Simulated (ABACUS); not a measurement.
**Energy of TaSe2 along an even scaling of the cell**

System: TaSe2 (3 atoms in the cell).
Method: Kohn-Sham DFT of a periodic cell, PBE, PseudoDojo NC SR 0.4.1 PBE standard, no spin polarisation (ABACUS 3.10.1).

The 7 runs differ only in the geometry, by an even scaling of the cell at fixed fractional positions. The structure derives from a Materials Project entry.

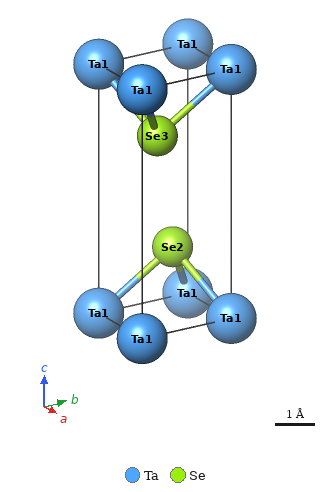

Figure 1. The structure of run 4 (ball-and-stick view of the cell of the calculation, seen slightly off an axis; atoms are numbered from 1 in the order of the input).

**The input of run 4**
```
INPUT_PARAMETERS
suffix              TaSe2
calculation         scf
basis_type          lcao
pseudo_dir          ./
orbital_dir         ./
symmetry            1
dft_functional      pbe
ecutwfc             100
pseudo_rcut         10
nspin               1
nbands              28
ks_solver           genelpa
smearing_method     fd
smearing_sigma      0.00367493
scf_thr             1e-07
scf_nmax            100
mixing_type         broyden
mixing_beta         0.7
cal_force           1
cal_stress          1
out_mul             1
```

**File STRU of run 4**
```
ATOMIC_SPECIES
Ta 180.9479 Ta.upf
Se 78.9710 Se.upf

NUMERICAL_ORBITAL
Ta_confined-atom_7au_3s2p2d1f.orb
Se_confined-atom_7au_2s2p2d.orb

LATTICE_CONSTANT
1.8897261246

LATTICE_VECTORS
3.5098476785 0.0000000000 0.0000000000
-1.7549238393 3.0396172530 0.0000000000
0.0000000000 0.0000000000 6.5995988500

ATOMIC_POSITIONS
Direct

Ta
0.0
1
0.0000000000 0.0000000000 0.0000000000 1 1 1

Se
0.0
2
0.3333333333 0.6666666667 0.2466072700 1 1 1
0.6666666667 0.3333333333 0.7533927300 1 1 1
```

**File KPT of run 4**
```
K_POINTS
0
Gamma
9 9 4 0 0 0
```

Command:
```bash
OMP_NUM_THREADS=1 mpirun -np 4 abacus > log
```

Lattice vectors (Å) and fractional positions of run 4:
```
   3.509848    0.000000    0.000000
  -1.754924    3.039617    0.000000
   0.000000    0.000000    6.599599
Ta  0.000000  0.000000  0.000000
Se  0.333333  0.666667  0.246607
Se  0.666667  0.333333  0.753393
```

Run 5 differs from it as follows:
```diff
-3.5098476785 0.0000000000 0.0000000000
--1.7549238393 3.0396172530 0.0000000000
-0.0000000000 0.0000000000 6.5995988500
+3.5330923803 0.0000000000 0.0000000000
+-1.7665461902 3.0597477552 0.0000000000
+0.0000000000 0.0000000000 6.6433060764
```

**Results, with one run withheld**

```csv
run,volume per atom (Å³),"free energy per atom, from the lowest run given (meV)",pressure (GPa)
1,22.061,55.85,10.17
2,22.531,30.29,7.32
3,23.000,12.67,4.75
4,23.469,2.17,2.43
5,23.939,?,?
6,24.408,0.00,−1.56
7,24.878,7.13,−3.27
```

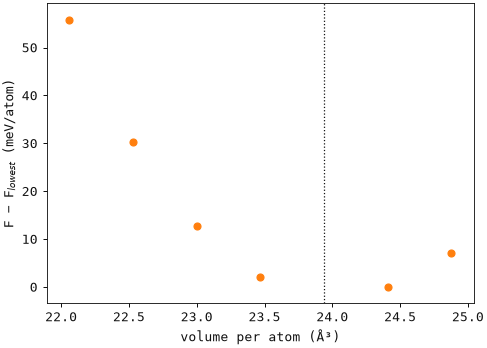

Figure 2. Free energy per atom of the runs given; the dotted line marks run 5.

Fit the runs given and predict run 5.

A cubic polynomial in V^(−2/3) (the Birch–Murnaghan form), fitted to the 6 runs given, misses them by at most 0.01 meV per atom. With x = V^(−2/3) − 0.12239 Å⁻², it reads F = 4.1118 + 5330 x + 1.1764e+06 x² + 3.4431e+05 x³ (meV per atom). At run 5 it gives −1.84 meV per atom, and the run itself gives −1.83. The slope of the fit gives a pressure −dF/dV of 0.34 GPa there, and the run prints 0.34 GPa. The fit has its minimum at 24.020 Å³ per atom, where V d²F/dV² gives 100 GPa. Cell shape and fractional positions are held, so this is the stiffness under even scaling; the relaxed bulk modulus wasn't computed and can be far lower in a crystal of layers, chains or molecules like this one.

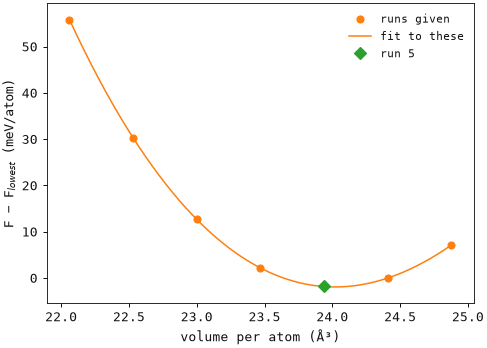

Figure 3. The fit and the withheld run.

**Some lines of the output (run 5)**
```
[...]
 E_Fermi        0.7643702295         10.3997905028
 E_Fermi        0.8077355911         10.9898065168
 E_Fermi        0.7913942985         10.7674718239
 E_Fermi        0.7928569305         10.7873719537
 E_Fermi        0.7926929213         10.7851404942
 E_Fermi        0.7927470766         10.7858773141
 E_Fermi        0.7927352201         10.7857159988
 E_Fermi        0.7927375563         10.7857477846
 E_KS(sigma->0) -615.3075504158      -8371.6887080766
 E_Fermi        0.7927378869         10.7857522818
 final etot is -8371.697398 eV
 EFERMI = 10.785752282 eV
 TOTAL-PRESSURE: 3.361477 KBAR
 !FINAL_ETOT_IS -8371.6973980235270574 eV
```

Notes: Points of doubt noted for this run: home made orbitals. Spin–orbit coupling is left out, which matters for Ta.

Wall-clock times with 3 atoms in the input: PBE equation of state (6 runs), 6.3 to 6.5 s each; PBE single point, 6.4 s. They ran on 4 MPI ranks of AMD EPYC 7B13 (Zen 3). Each time covers all that its run computed. The hosts were shared with other jobs, which can slow a run.
